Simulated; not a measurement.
## Nudged elastic band, with input and output: AgSi$_{16}$ (charge +1) (part 1 of 3)

The run: nudged elastic band of AgSi$_{16}$ (defect cell, 17 atoms in the cell, total charge +1). Method and program: DFT PBEsol, scalar-relativistic, plane waves, PAW, no spin polarisation.

The structure derives from a Materials Project entry. It belongs to a series of runs on one base structure; here: climbing-image band for the jump of Ag by 2.24 A. Figures and captions count atoms from 1; the log counts them from 0 in places.

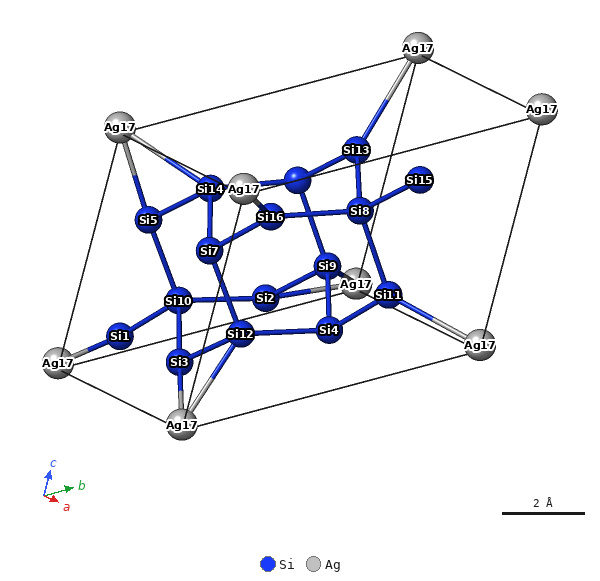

**Figure 1.** The starting structure (ball-and-stick view of the cell of the calculation, seen slightly off an axis; atoms are numbered from 1 in the order of the input). Near neighbours in the crystal (not all of them lie inside the picture): Si has 1 Ag at 2.42 to 2.91 Å and 4 Si at 2.27 to 2.45 Å; Si has 4 Si at 2.27 to 2.34 Å; Ag has 10 Si at 2.42 to 2.91 Å.

### Input
```yaml
crystal:
  lattice:
    - [0.0, 5.4338342048, -5.4338342048]
    - [5.4338342048, 5.4338342048, 0.0]
    - [5.4338342048, 0.0, -5.4338342048]
  atoms:
    - { symbol: Si, position: [0.1262972708, 0.1287805171, 0.1285301] }
    - { symbol: Si, position: [0.124607455, 0.61888075, 0.1246081236] }
    - { symbol: Si, position: [0.5871629323, 0.1357475116, 0.1363638123] }
    - { symbol: Si, position: [0.625392545, 0.6261859223, 0.1172288541] }
    - { symbol: Si, position: [0.1233712379, 0.1228796041, 0.6238684072] }
    - { symbol: Si, position: [0.123582421, 0.6230386982, 0.6226238618] }
    - { symbol: Si, position: [0.6255323777, 0.1188834278, 0.6253918764] }
    - { symbol: Si, position: [0.6255583497, 0.6238544453, 0.6239227711] }
    - { symbol: Si, position: [0.2536403883, 0.7465637971, 0.2507485806] }
    - { symbol: Si, position: [0.2244716357, 0.2577107402, 0.2624435276] }
    - { symbol: Si, position: [0.735500485, 0.7511681884, 0.252851727] }
    - { symbol: Si, position: [0.735408573, 0.2557810542, 0.2548354775] }
    - { symbol: Si, position: [0.2534190087, 0.7429048205, 0.7448060783] }
    - { symbol: Si, position: [0.2536043478, 0.2511455547, 0.7473553344] }
    - { symbol: Si, position: [0.7514034956, 0.7475068034, 0.7459502517] }
    - { symbol: Si, position: [0.7352139742, 0.2526832643, 0.7528776787] }
    - { symbol: Ag, position: [-0.0271215468, 0.0084114795, 0.0152022156] }
total_charge: 1
basis:
  ecutwfc: 420
  xc_grid: 2
kpoints:
  mp_grid: { grid: [3, 3, 3], shift: [0.0, 0.0, 0.0] }
hamiltonian:
  xc: pbesol
scf:
  occupations: { method: gaussian, width: 0.02 }
output:
  forces: true
neb:
  images: 3
  f_tol: 0.05
  max_iterations: 70
  order_check: false
  final_atoms:
    - { symbol: Si, position: [0.1238318116, 0.139499515, 0.1145204004] }
    - { symbol: Si, position: [0.1320951795, 0.6215809913, 0.1161299075] }
    - { symbol: Si, position: [0.6223167357, 0.1397860258, 0.1157749172] }
    - { symbol: Si, position: [0.6172892598, 0.6505283643, 0.1196259034] }
    - { symbol: Si, position: [0.1274931966, 0.1235965044, 0.6198605507] }
    - { symbol: Si, position: [0.1284362029, 0.6213596117, 0.625952766] }
    - { symbol: Si, position: [0.6192189458, 0.139591427, 0.6210251047] }
    - { symbol: Si, position: [0.6238544453, 0.6213956522, 0.6271052369] }
    - { symbol: Si, position: [0.25611925, 0.750392545, 0.2430963286] }
    - { symbol: Si, position: [0.2511455547, 0.2494416503, 0.2483355661] }
    - { symbol: Si, position: [0.7521203959, 0.7516287621, 0.2451192492] }
    - { symbol: Si, position: [0.7392524884, 0.2878370677, 0.2342742563] }
    - { symbol: Si, position: [0.2519613018, 0.751417579, 0.7442449811] }
    - { symbol: Si, position: [0.2488140777, 0.249607455, 0.7438073214] }
    - { symbol: Si, position: [0.7462194829, 0.7487027292, 0.7586078879] }
    - { symbol: Si, position: [0.7561165722, 0.2494676223, 0.744807682] }
    - { symbol: Ag, position: [-0.1334114795, -0.0978784532, 0.3714921483] }
```

Hardware: 4 threads of Arm Neoverse V1, 24 GiB of memory available, shared host.

Launch command:
```bash
dft run input.yaml --threads 4 --pin off --max-ram 10240MiB --backend cpu --events-out ev --progress --plain --runs-dir out
```

### The program's output
```
Warning: neb: disabling space-group detection — the band's intermediate images generally break the endpoint symmetry, so no spatial operation reduces the k-mesh or symmetrises the density, except that a semilocal band can use its path's symmetry ahead of convergence; time reversal is kept, so that k and −k are solved as one point where they differ and the mesh holds both, and exact exchange and, on two spinor components, a DFT+U term hold to it where the run has them: on two components no moment then forms, and a state that bears one, which a typed moment (crystal.atoms[].spin; refused beside efield: under a hybrid functional) reaches, can lie lower, under hf by electronvolts; crystal.symmetry.detect: false (a key that needs symmetry detection or time reversal refuses this as the deck is read) with time_reversal: false beside it drops time reversal too
Engine: dft, aarch64-unknown-linux-gnu
Pseudopotentials: kind: paw
Pseudopotential: Si, paw, valence charge 4, recommended cutoff 420 eV (normal), Si.paw
Pseudopotential: Ag, paw, valence charge 19, recommended cutoff 420 eV (normal), Ag.paw
Functional definition: PBEsol
  exchange = pbesol_x
  correlation = pbesol_c
parallel-image band execution: 3 concurrent image workers
NEB image 0
Crystal: 17 atoms, lattice volume = 320.885 Å³
Basis set: ecut = 420 eV, 6231 PW (Γ), exchange–correlation on 108×108×108 points (8 copies of the dense FFT grid, shifted against one another)
Bands: 58, of which v1, the nominal top of the filled ones, is band 41 counted from 1 (40 counted from 0)
Symmetry: 1 space group operations
k-points: 14 of 27 (time reversal used)
Non-local potential: Si, projectors of the file, l = 0: 2, l = 1: 2, l = 2: 2
Non-local potential: Ag, projectors of the file, l = 0: 3, l = 1: 2, l = 2: 2, l = 3: 1
PAW form: soft (Blöchl's): semilocal exchange-correlation on the pseudo side does not see the compensation charge
PAW frozen core: Si, regenerated for the run's functional, and the local potential with it (the file was generated under x = pbe(κ = 0.804, μ = 0.2195149727645171), c = pbe(β = 0.06672455060314922))
PAW frozen core: Ag, regenerated for the run's functional, and the local potential with it (the file was generated under x = pbe(κ = 0.804, μ = 0.2195149727645171), c = pbe(β = 0.06672455060314922))
PAW one-centre angular grid: Si, 110 points (default); XC on 64 Gauss nodes
PAW one-centre angular grid: Ag, 590 points (default); XC on 64 Gauss nodes
Initial density: superposition of atomic densities (neutral atoms scaled as one to the charged cell's electrons: chi_scale 0, normalization atom), corrected by the library's trained network
Initial wavefunctions: pseudopotential atomic-orbital guess
Functional: x = pbesol(κ = 0.804, μ = 0.12345679012345678), c = pbesol(β = 0.046)
SCF iter   1: F=—  HF=-17472.634722 eV  |F-HF|=—  |Δ(HF+E_count)|=         —  Δρ=2.85e-2  dr2=5.49e0  ethr=1.77e-3  ⟨swp⟩=7.4  Hψ=3925  notcnv=0  defer=25
preconditioner: auto → Resta (q_TF=auto, 2.173 Å⁻¹)  ε∞=5.6  [insulator: Δε(μ)=0.160 eV  Ē_g=8.352 eV  σ=0.020 eV  W_gap=1.00  n_scr=58 (ndim 8)  ℏωp=17.8 eV  f_vac=0.000  D(μ)=0.00/eV (n_scr^D=0)  ε∞_Penn≈5.6]
SCF iter   2: F=—  HF=-17471.414126 eV  |F-HF|=—  |Δ(HF+E_count)|=    1.22e0  Δρ=7.55e-3  dr2=1.54e-1  ethr=1.77e-3  ⟨swp⟩=3.0  Hψ=1710  notcnv=0  defer=139
SCF iter   3: F=—  HF=-17471.378758 eV  |F-HF|=—  |Δ(HF+E_count)|=   3.54e-2  Δρ=2.15e-3  dr2=3.58e-2  ethr=1.88e-4  ⟨swp⟩=2.0  Hψ=1587  notcnv=0  defer=139
SCF iter   4: F=—  HF=-17471.374431 eV  |F-HF|=—  |Δ(HF+E_count)|=   4.33e-3  Δρ=1.11e-3  dr2=3.83e-3  ethr=4.37e-5  ⟨swp⟩=2.9  Hψ=1372  notcnv=0  defer=139
SCF iter   5: F=—  HF=-17471.374075 eV  |F-HF|=—  |Δ(HF+E_count)|=   3.56e-4  Δρ=1.91e-4  dr2=1.54e-4  ethr=4.67e-6  ⟨swp⟩=2.4  Hψ=1130  notcnv=0  defer=139
SCF iter   6: F=—  HF=-17471.374062 eV  |F-HF|=—  |Δ(HF+E_count)|=   1.29e-5  Δρ=3.76e-5  dr2=6.64e-6  ethr=1.88e-7  ⟨swp⟩=2.6  Hψ=1312  notcnv=0  defer=139
SCF iter   7: F=—  HF=-17471.374034 eV  |F-HF|=—  |Δ(HF+E_count)|=   2.82e-5  Δρ=6.34e-6  dr2=2.20e-7  ethr=8.10e-9  ⟨swp⟩=2.0  Hψ=1021  notcnv=0  defer=139
SCF iter   8: F=-17471.374034 eV  HF=-17471.374034 eV  |F-HF|=1.06e-8  |Δ(HF+E_count)|=   8.04e-8  Δρ=2.36e-6  dr2=2.42e-8  ethr=1.22e-10  ⟨swp⟩=4.2  Hψ=2537  notcnv=0
SCF 1 converged in 8 iterations: F = -17471.374034 eV  dr2 = 2.42e-8
  greatest PAW one-centre occupation: 1.001 electrons in one spin orbital (limit 2), on the Ag atom at site 16 (counted from 0), in its partial waves of l = 0
NSCF: frozen V_eff on 14 k-points
NEB image 4
SCF iter   1: F=—  HF=-17472.634808 eV  |F-HF|=—  |Δ(HF+E_count)|=         —  Δρ=2.85e-2  dr2=5.49e0  ethr=1.77e-3  ⟨swp⟩=7.1  Hψ=3899  notcnv=0  defer=39
SCF iter   2: F=—  HF=-17471.414171 eV  |F-HF|=—  |Δ(HF+E_count)|=    1.22e0  Δρ=7.55e-3  dr2=1.54e-1  ethr=1.77e-3  ⟨swp⟩=3.0  Hψ=1710  notcnv=0  defer=139
SCF iter   3: F=—  HF=-17471.378746 eV  |F-HF|=—  |Δ(HF+E_count)|=   3.54e-2  Δρ=2.15e-3  dr2=3.58e-2  ethr=1.88e-4  ⟨swp⟩=2.0  Hψ=1585  notcnv=0  defer=139
SCF iter   4: F=—  HF=-17471.374414 eV  |F-HF|=—  |Δ(HF+E_count)|=   4.33e-3  Δρ=1.11e-3  dr2=3.84e-3  ethr=4.37e-5  ⟨swp⟩=2.9  Hψ=1353  notcnv=0  defer=139
SCF iter   5: F=—  HF=-17471.374053 eV  |F-HF|=—  |Δ(HF+E_count)|=   3.61e-4  Δρ=1.90e-4  dr2=1.54e-4  ethr=4.68e-6  ⟨swp⟩=2.4  Hψ=1114  notcnv=0  defer=139
SCF iter   6: F=—  HF=-17471.374043 eV  |F-HF|=—  |Δ(HF+E_count)|=   9.86e-6  Δρ=3.73e-5  dr2=6.60e-6  ethr=1.87e-7  ⟨swp⟩=2.6  Hψ=1289  notcnv=0  defer=139
SCF iter   7: F=—  HF=-17471.374034 eV  |F-HF|=—  |Δ(HF+E_count)|=   9.29e-6  Δρ=6.45e-6  dr2=2.25e-7  ethr=8.05e-9  ⟨swp⟩=2.0  Hψ=1021  notcnv=0  defer=139
SCF iter   8: F=-17471.374034 eV  HF=-17471.374034 eV  |F-HF|=1.05e-8  |Δ(HF+E_count)|=   7.87e-8  Δρ=2.35e-6  dr2=2.41e-8  ethr=1.22e-10  ⟨swp⟩=4.2  Hψ=2537  notcnv=0
SCF 2 converged in 8 iterations: F = -17471.374034 eV  dr2 = 2.41e-8
NSCF: frozen V_eff on 14 k-points
NEB end point (image 0): max|allowed force component| = 1.566e-2 eV/Å (the criterion of neb.relax_end_points is 1.000e-2)
NEB end point (image 4): max|allowed force component| = 1.566e-2 eV/Å (the criterion of neb.relax_end_points is 1.000e-2)
NEB image 1
SCF iter   1: F=—  HF=-17472.030709 eV  |F-HF|=—  |Δ(HF+E_count)|=         —  Δρ=2.78e-2  dr2=5.07e0  ethr=1.77e-3  ⟨swp⟩=7.0  Hψ=3938  notcnv=0  defer=38
preconditioner: auto → Resta (q_TF=auto, 2.173 Å⁻¹)  ε∞=5.5  [insulator: Δε(μ)=0.100 eV  Ē_g=8.445 eV  σ=0.020 eV  W_gap=1.00  n_scr=58 (ndim 8)  ℏωp=17.8 eV  f_vac=0.000  D(μ)=0.01/eV (n_scr^D=0)  ε∞_Penn≈5.5]
SCF iter   2: F=—  HF=-17470.885139 eV  |F-HF|=—  |Δ(HF+E_count)|=    1.15e0  Δρ=7.46e-3  dr2=1.62e-1  ethr=1.77e-3  ⟨swp⟩=3.0  Hψ=1687  notcnv=0  defer=150
SCF iter   3: F=—  HF=-17470.848086 eV  |F-HF|=—  |Δ(HF+E_count)|=   3.71e-2  Δρ=2.20e-3  dr2=3.80e-2  ethr=1.98e-4  ⟨swp⟩=2.1  Hψ=1582  notcnv=0  defer=148
SCF iter   4: F=—  HF=-17470.842517 eV  |F-HF|=—  |Δ(HF+E_count)|=   5.57e-3  Δρ=1.07e-3  dr2=4.13e-3  ethr=4.64e-5  ⟨swp⟩=3.0  Hψ=1154  notcnv=0  defer=148
SCF iter   5: F=—  HF=-17470.841998 eV  |F-HF|=—  |Δ(HF+E_count)|=   5.18e-4  Δρ=1.79e-4  dr2=1.52e-4  ethr=5.04e-6  ⟨swp⟩=2.1  Hψ=1204  notcnv=0  defer=148
SCF iter   6: F=—  HF=-17470.841977 eV  |F-HF|=—  |Δ(HF+E_count)|=   2.09e-5  Δρ=3.64e-5  dr2=7.65e-6  ethr=1.85e-7  ⟨swp⟩=2.1  Hψ=1249  notcnv=0  defer=148
SCF iter   7: F=—  HF=-17470.841915 eV  |F-HF|=—  |Δ(HF+E_count)|=   6.20e-5  Δρ=6.35e-6  dr2=1.88e-7  ethr=9.33e-9  ⟨swp⟩=2.2  Hψ=1209  notcnv=0  defer=148
SCF iter   8: F=-17470.841915 eV  HF=-17470.841915 eV  |F-HF|=8.48e-9  |Δ(HF+E_count)|=   8.95e-8  Δρ=2.21e-6  dr2=2.26e-8  ethr=1.22e-10  ⟨swp⟩=4.1  Hψ=2533  notcnv=0
SCF 3 converged in 8 iterations: F = -17470.841915 eV  dr2 = 2.26e-8
NEB image 2
SCF iter   1: F=—  HF=-17471.523130 eV  |F-HF|=—  |Δ(HF+E_count)|=         —  Δρ=2.78e-2  dr2=4.97e0  ethr=1.77e-3  ⟨swp⟩=7.1  Hψ=3970  notcnv=0  defer=35
preconditioner: auto → Resta (q_TF=auto, 2.173 Å⁻¹)  ε∞=5.4  [insulator: Δε(μ)=0.046 eV  Ē_g=8.501 eV  σ=0.020 eV  W_gap=0.89  n_scr=58 (ndim 8)  ℏωp=17.8 eV  f_vac=0.000  D(μ)=1.59/eV (n_scr^D=0)  ε∞_Penn≈5.4]
SCF iter   2: F=—  HF=-17470.381945 eV  |F-HF|=—  |Δ(HF+E_count)|=    1.14e0  Δρ=7.29e-3  dr2=1.58e-1  ethr=1.77e-3  ⟨swp⟩=3.0  Hψ=1668  notcnv=0  defer=159
SCF iter   3: F=—  HF=-17470.344992 eV  |F-HF|=—  |Δ(HF+E_count)|=   3.70e-2  Δρ=2.25e-3  dr2=3.73e-2  ethr=1.93e-4  ⟨swp⟩=2.0  Hψ=1500  notcnv=0  defer=159
SCF iter   4: F=—  HF=-17470.339223 eV  |F-HF|=—  |Δ(HF+E_count)|=   5.77e-3  Δρ=1.06e-3  dr2=4.34e-3  ethr=4.54e-5  ⟨swp⟩=3.0  Hψ=1099  notcnv=0  defer=159
SCF iter   5: F=—  HF=-17470.338564 eV  |F-HF|=—  |Δ(HF+E_count)|=   6.60e-4  Δρ=1.88e-4  dr2=1.62e-4  ethr=5.29e-6  ⟨swp⟩=2.0  Hψ=1246  notcnv=0  defer=159
SCF iter   6: F=—  HF=-17470.338535 eV  |F-HF|=—  |Δ(HF+E_count)|=   2.86e-5  Δρ=3.62e-5  dr2=7.54e-6  ethr=1.98e-7  ⟨swp⟩=2.2  Hψ=1268  notcnv=0  defer=159
SCF iter   7: F=—  HF=-17470.338466 eV  |F-HF|=—  |Δ(HF+E_count)|=   6.92e-5  Δρ=5.74e-6  dr2=1.77e-7  ethr=9.20e-9  ⟨swp⟩=2.1  Hψ=1152  notcnv=0  defer=159
SCF iter   8: F=-17470.338466 eV  HF=-17470.338466 eV  |F-HF|=5.74e-9  |Δ(HF+E_count)|=   8.24e-8  Δρ=2.12e-6  dr2=2.02e-8  ethr=1.22e-10  ⟨swp⟩=4.2  Hψ=2539  notcnv=0
SCF 4 converged in 8 iterations: F = -17470.338466 eV  dr2 = 2.02e-8
NEB image 3
```

The PBEsol path search behind this (17 atoms in its input) needed 2.7 min of wall time on 4 threads of Arm Neoverse V1. The machine was shared with other jobs. The program was a development build.
